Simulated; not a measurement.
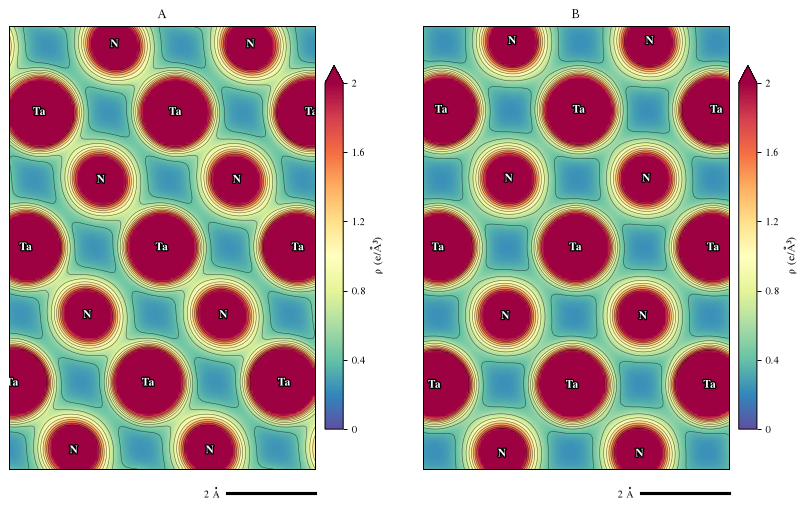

TaN. The valence electron density of two cells that differ in size and shape, on the (101) plane of each (indices in the axes of the calculation cell), at one length scale and on one colour scale; one has 9.8 and the other 10.6 Å³ an atom.

Space group I4/mmm.

All numbers below come from an electronic-structure code, DFT PBE, scalar-relativistic, plane waves, PAW.

Core electrons are frozen (PAW), and the valence fields are smoothed inside the atomic spheres.

The larger cell:

```
CELL_PARAMETERS angstrom
0.00000 2.17900 2.23347
2.17900 0.00000 2.23347
2.17900 2.17900 0.00000
ATOMIC_POSITIONS crystal
Ta 0.50000 0.50000 0.50000
N 0.00000 0.00000 0.00000
```

The smaller cell: a = 3.085 Å, b = 3.085 Å, c = 2.927 Å, α = 61.68°, β = 61.68°, γ = 56.64°.

Which is the denser cell? Describe the effect of the change.

Answer. Panel A is the smaller cell, by 8 % in volume. From the larger cell to the smaller, the shortest Ta–N contact goes from 2.18 to 2.07 Å, and the density at its midpoint from 0.57 to 0.73 e/Å³; the pressure goes from 6 to 48 GPa.

Of two timed runs behind this (PBE single point; inputs of 2 atoms), the shorter took 11 s of wall time and the longer 20 s, on one thread of Intel Xeon Platinum 8259CL (Skylake/Cascade Lake). The hosts were shared with other jobs. The program was a development build.
